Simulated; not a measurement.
**Ta23N24 (charge −1): single-point calculation (part 3 of 3)**

Continued. System: Ta23N24 (defect cell, 47 atoms in the cell, total charge −1). Method: DFT PBE, scalar-relativistic, plane waves, PAW, spin-polarised; cutoff 420 eV, 2×2×2 k-mesh, Gaussian smearing of 0.05 eV, collinear spins. The structure derives from an entry of the Crystallography Open Database.

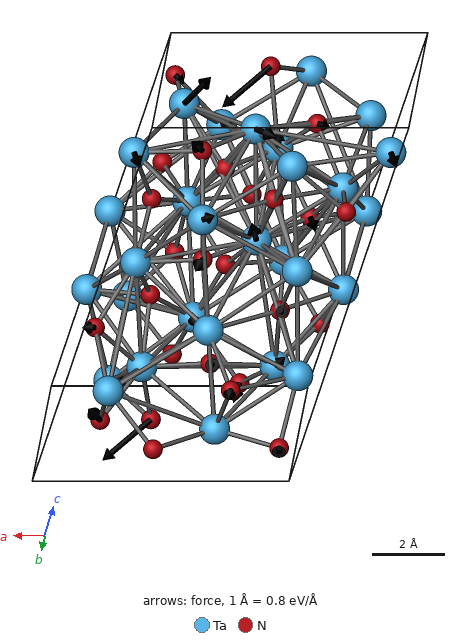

Forces on the atoms as black arrows (ball-and-stick view of the cell of the calculation, seen at an oblique angle); the smallest are left out. The largest act on N47 (1.42 eV/Å); Ta22 (0.96 eV/Å); Ta20 (0.61 eV/Å); N25 (0.59 eV/Å), among others. Atoms are counted from 1 in the order of the input and aren't labelled in the picture. The geometry is not a stationary point of this energy.

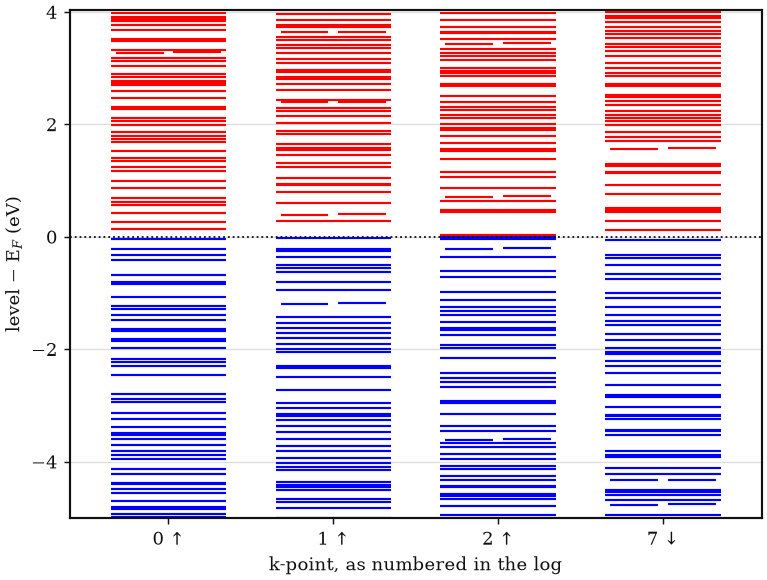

Kohn–Sham levels near the Fermi level (dotted) at the few k-points that the log prints; levels within 0.02 eV of each other stand side by side. The system is metallic on the full mesh.

Results in brief

| quantity | value |
| --- | --- |
| outcome | converged |
| electrons treated | 420 |
| free energy | −237655.8715 eV |
| Fermi energy | 21.317 eV |
| gap on the k-point mesh | none (metallic) |
| net moment of the cell | 0.00 μB |
| integrated absolute moment | 0.00 μB |
| largest force (length of the vector) | 1.423 eV/Å |
| hardware | 8 threads of Arm Neoverse V1, 24 GiB of memory available, shared host |
| wall time | 2.5 min (CPU time 20 min) |
| peak memory | 4.7 GiB |

Notes

Warnings of the run: starting moments were lost or changed. The cell is charged and computed with a neutralising background, so its energy and pressure depend on the cell and aren't those of a real crystal. Spin–orbit coupling is left out, which matters for Ta.
